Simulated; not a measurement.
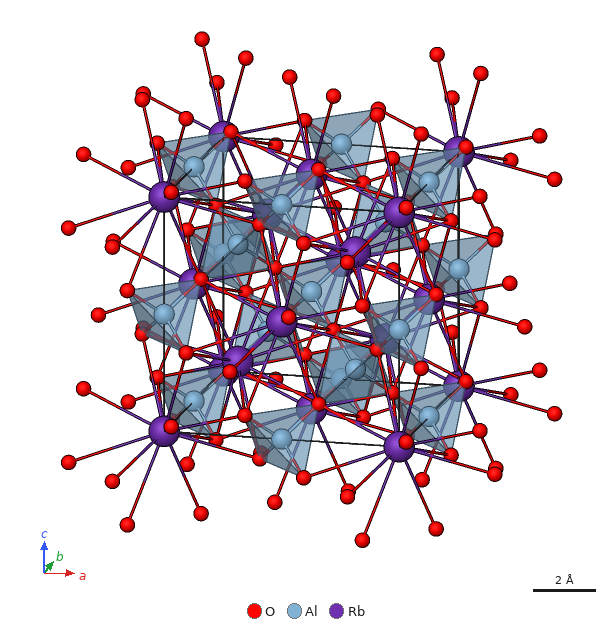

The crystal in a polyhedral representation, seen slightly off an axis. The box is the conventional unit cell; atoms on or close to its faces, edges and corners are drawn wherever they repeat. Some neighbours outside the box are added.

The box has a = 7.90 Å, b = 7.90 Å, c = 7.90 Å, α = 90.00°, β = 90.00°, γ = 90.00°.

The composition is RbAlO2.

Q: Lattice type?

A: Face-centred cubic.

Q: Describe the environment of the O atoms.

A: Six Rb and two Al in a distorted cubic arrangement (about 3.3 Å to Rb, 1.7 Å to Al).

Q: Describe the coordination of Rb.

A: Each Rb has twelve O at about 3.3 Å.

The structure is a structure as deposited in the Crystallography Open Database, scaled to 99.5 % of the listed volume; no relaxation was done. A calculation with the program used it as input.

Time and hardware: the run behind this (8 atoms in its input) took 49 s of wall time on one thread (processor not recorded). The program was a development build.
